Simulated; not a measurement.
System: RbBr, space group Pm-3m (No. 221).

Starting cell:
```cif
data_structure
_symmetry_space_group_name_H-M 'P 1'
_symmetry_Int_Tables_number 1
_cell_length_a 3.6269
_cell_length_b 3.6269
_cell_length_c 3.6269
_cell_angle_alpha 90.000
_cell_angle_beta 90.000
_cell_angle_gamma 90.000
_cell_volume 47.71
loop_
_atom_site_label
_atom_site_type_symbol
_atom_site_fract_x
_atom_site_fract_y
_atom_site_fract_z
_atom_site_occupancy
Rb1 Rb 0.00000 0.00000 0.00000 1
Br1 Br 0.50000 0.50000 0.50000 1
```

How it was computed, with an electronic-structure code: optical phonons of an insulator on the approach to the zone centre along x, y and z with the field of polar modes, imaginary frequencies are negative; plane waves with PAW datasets. Level: LDA, no spin polarisation.

- wave cutoff: 420 eV
- k mesh: 6×6×6
- occupations: fixed
- pressure: 12 GPa

Predict the polar optical modes, transverse and longitudinal, approaching the zone centre along x.

The transverse (TO, twofold) lines lie at 161.9 and the longitudinal (LO) ones at 189.7 cm⁻¹, the same along x, y and z by the cubic symmetry.

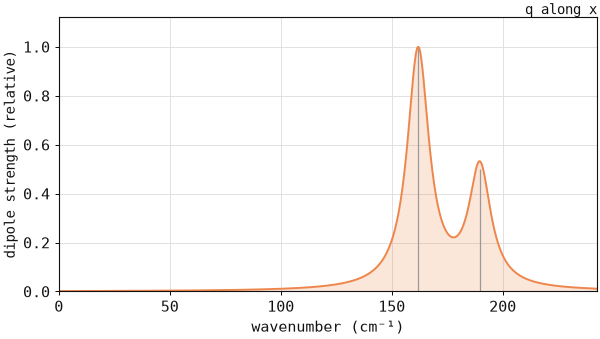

Lines are broadened by Lorentzians of 12 cm⁻¹ full width; the spectrum is scaled to its strongest line.

Caveats: response not fully shown to be converged on the k mesh.

The LDA phonon run behind this took 8.3 s of wall time on one thread (processor not recorded). The program was a development build.
